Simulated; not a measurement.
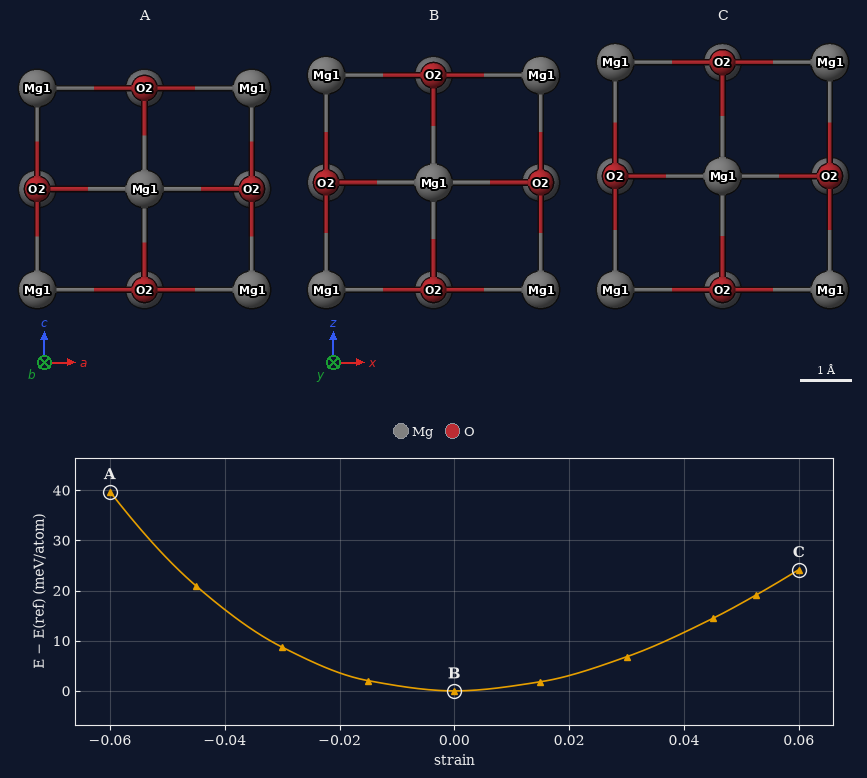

A scan of a crystal of MgO (Fm-3m): the cell is strained along z alone, with the atoms kept at their fractional coordinates. x, y and z are the Cartesian axes of the input. The lettered frames are marked on the plot. A ball-and-stick model of the conventional cell (4 times the calculation's cell), seen along the b axis. Lengths and directions refer to the drawn axes.

The calculation used an electronic-structure code, DFT PBEsol, scalar-relativistic, plane waves, PAW. Settings: plane-wave cutoff 420 eV; k-point mesh 10 × 10 × 10; occupations gaussian; smearing width 0.05 eV; no spin polarisation. Energies (free energies at the smearing named) are counted from the relaxed crystal.

### What does the scan show?

Of the computed points the lowest is at the strain 0.00, 0.0 meV/atom. The curvature at zero strain, (1/V) d²E/dε², is about 300 GPa; it is C₃₃ with clamped ions. The distortion takes the space group from Fm-3m to I4/mmm. At the strain −0.06 the cell of the drawing goes c 4.214 → 3.961 Å.

The computed points:

| strain | E − E(ref) (meV/atom) |
| --- | --- |
| −0.0600 | 39.7 |
| −0.0450 | 20.9 |
| −0.0300 | 8.7 |
| −0.0150 | 2.0 |
| 0.0000 | 0.0 |
| 0.0150 | 1.8 |
| 0.0300 | 6.8 |
| 0.0450 | 14.4 |
| 0.0525 | 19.1 |
| 0.0600 | 24.2 |

Cost: 10 of the runs behind this (PBEsol single point; inputs of 2 atoms) took 1.4 to 2 s of wall time each (median 1.6 s), on 1 to 2 threads of Arm Neoverse V1 or Intel Xeon at 2.5 GHz (Skylake/Cascade Lake). The hosts were shared, so the times are rough. The program was a development build.
